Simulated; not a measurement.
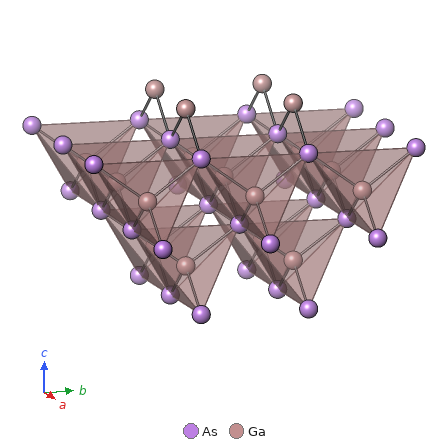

System: CO on a slab of content GaAs. The picture shows the clean slab (repeated in the plane, vacuum cut away).

The given structure:
```yaml
crystal:
  lattice:
    - [4.00100, 0.00000, 0.00000]
    - [0.00000, 4.00100, 0.00000]
    - [0.00000, 0.00000, 24.07280]
  atoms:
    - { symbol: As, position: [0.00000, 0.50000, 0.35309] }
    - { symbol: Ga, position: [0.50000, 0.50000, 0.41186] }
    - { symbol: As, position: [0.50000, 0.00000, 0.47062] }
    - { symbol: Ga, position: [0.00000, 0.00000, 0.52808] }
    - { symbol: As, position: [0.00000, 0.50000, 0.58843] }
    - { symbol: Ga, position: [0.50000, 0.50000, 0.64947] }
```

How it was computed, with an electronic-structure code: adsorption at several starting sites on a slab cut from the named crystal, one adsorbate a surface cell, the lower planes held, the adsorption energy counts from the clean slab and the free, spin-polarised adsorbate, negative where bound, plane waves with PAW datasets, Γ-centred k mesh. Level: PBEsol, no spin polarisation.

- crystal formula: GaAs
- crystal space group number: 216
- Miller index h: 1
- Miller index k: 0
- Miller index l: 0
- top plane: Ga
- bottom plane: As
- planes: 6
- surface cell: (1, 1)
- slab thickness as cut: 7.07 Å
- vacuum: 17 Å
- surface area: 16.01 Å²
- wave cutoff: 420 eV
- k mesh: 7×7×1
- occupations: Gaussian
- smearing width: 0.05 eV
- boundary: dipole corrected
- adsorbate: CO

Sites are named by a rule of distances and placed in fractions of the cell vectors a and b; the slab's top layers relax too; key: 1 = top site at (0.50, 0.50); 2 = hollow site at (0.00, 0.00); 3 = bridge site at (0.50, 0.00).

Describe the result: the adsorption energy of each starting site.

Among these starts the lowest is no. 3, at −1.143 eV; the next, no. 1, is 0.618 eV higher. In rising order: no. 3 (−1.143), no. 1 (−0.525), no. 2 (0.940), in eV.

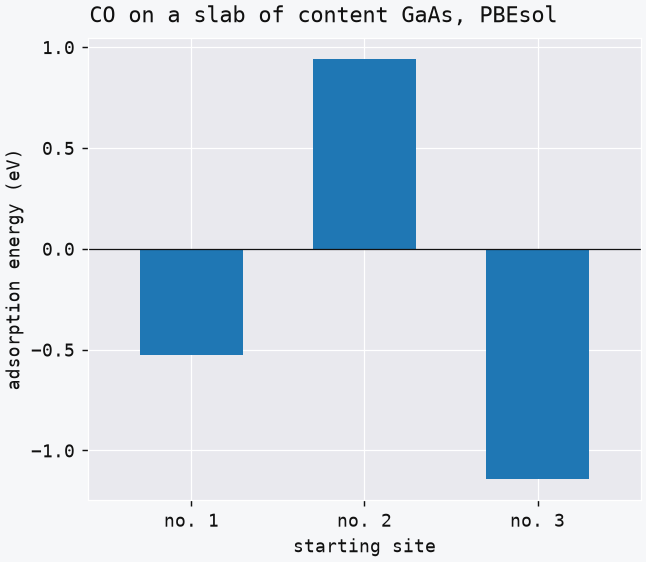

Caveats: xc potential rough in thin density.

Run times: 4 timed runs behind this (PBEsol relaxation; inputs of 6 to 8 atoms) needed 43 s to 2.5 min of wall time each, on 2 threads of AMD EPYC 7R43 (Zen 3). Launch command: `dft run input.yaml --threads 2 --pin off --max-ram 5120MiB --backend cpu --events-out ev --progress --plain --runs-dir out`. The hosts were shared, and the program was a development build.
